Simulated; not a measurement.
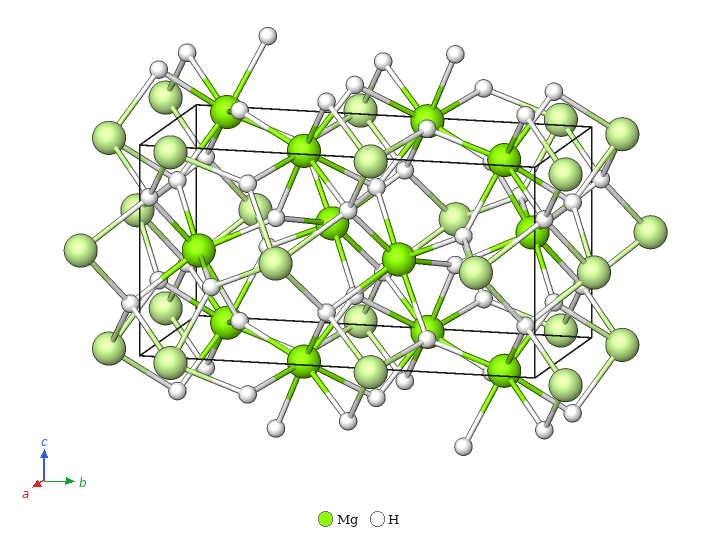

We look at a ball-and-stick model of the crystal slightly off an axis. The outline marks the conventional unit cell. Outside the box, the atoms bonded to those within are drawn, in fainter colours.

The lattice constants are a = 4.74 Å, b = 9.29 Å, c = 4.87 Å, α = 90.00°, β = 90.00°, γ = 90.00°.

The composition is MgH2.

### Give the coordination environment of Mg.

Seven H at about 1.9 to 2.2 Å.

### Describe the bonded network.

The bonds build a three-dimensional framework.

The starting point was a structure listed in the Materials Project. Earlier steps of the study may have refined or changed the cell and positions. It went into a calculation with the program.

Cost: the run behind this (24 atoms in its input) took 78 s on one NVIDIA H100 GPU, with 4 threads of AMD EPYC 7R13 (Zen 3). The host was shared with other jobs. The program was a development build.
